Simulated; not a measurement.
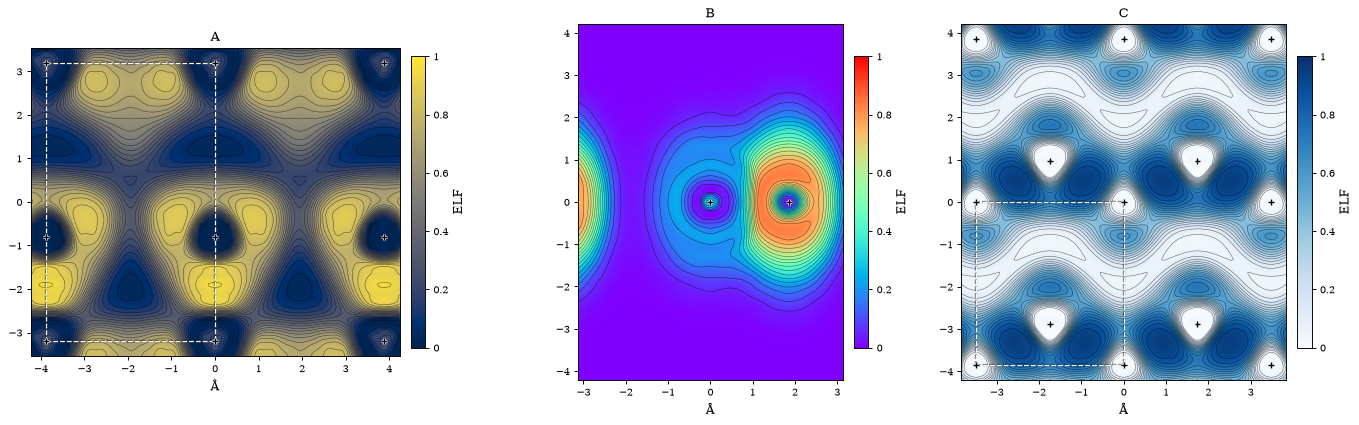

The ELF of 3 systems, each on a plane through atoms (crosses mark nuclei in the plane).

Theory: DFT PBE, scalar-relativistic, plane waves, PAW.

System 1: GaN (slab), the (110) plane of the calculation cell, a cut from vacuum to vacuum. 

```cif
data_structure
_symmetry_space_group_name_H-M 'P 1'
_symmetry_Int_Tables_number 1
_cell_length_a 3.2122
_cell_length_b 3.2122
_cell_length_c 23.8000
_cell_angle_alpha 90.000
_cell_angle_beta 90.000
_cell_angle_gamma 120.000
_cell_volume 212.67
loop_
_atom_site_label
_atom_site_type_symbol
_atom_site_fract_x
_atom_site_fract_y
_atom_site_fract_z
_atom_site_occupancy
Ga1 Ga 0.33333 0.66667 0.37815 1
N1 N 0.66667 0.33333 0.37815 1
```

System 2: BP, the (010) plane of the conventional cell. Space group I-4m2.

```
CELL_PARAMETERS angstrom
2.46492 -2.46492 0.00000
2.46492 2.46492 0.00000
0.00000 0.00000 3.84528
ATOMIC_POSITIONS crystal
B 0.00000 0.00000 0.00000
B 0.50000 0.50000 0.50000
P 0.50000 0.00000 0.25000
P 0.00000 0.50000 0.75000
```

System 3: AlP, the (100) plane of the conventional cell. Space group P6₃mc; a cell that goes back to a database of computed crystals (as listed there, or changed since), not necessarily the ambient phase.

```
Al P
1.0
     3.88762    0.00000    0.00000
    -1.94381    3.36678    0.00000
     0.00000    0.00000    6.38084
Al P
2 2
Direct
  0.33333 0.66667 0.00005
  0.66667 0.33333 0.50005
  0.33333 0.66667 0.37495
  0.66667 0.33333 0.87495
```

Which map belongs to which system?

Answer. Panel A is system 3, AlP: the plane holds Al and P. Al–P (2.39 Å): the ELF peaks at about 0.95 between the atoms: a shared electron pair. Panel B is system 1, GaN: the plane holds Ga and N. Ga–N (1.85 Å): the ELF peaks at about 0.85 in the valence shell of N, 0.6 Å from its nucleus, and is about 0.50 at the midpoint. Panel C is system 2, BP: the plane holds B and P. B–P (1.99 Å): the ELF peaks at about 0.95 between the atoms.

Wall times: PBE single point (2 atoms), 5.9 s on one thread; PBE cell relaxation (2 runs, 2 to 4 atoms), 2.6 to 10 s each on 2 to 4 threads. They ran on Arm Neoverse V1 or Intel Xeon 6975P-C (Granite Rapids). Launch command of the longest: `dft run input.yaml --threads 2 --pin off --max-ram 5120MiB --backend cpu --events-out ev --progress --plain --runs-dir out`. This isn't a like-for-like benchmark. The hosts were shared with other jobs. The program was a development build.
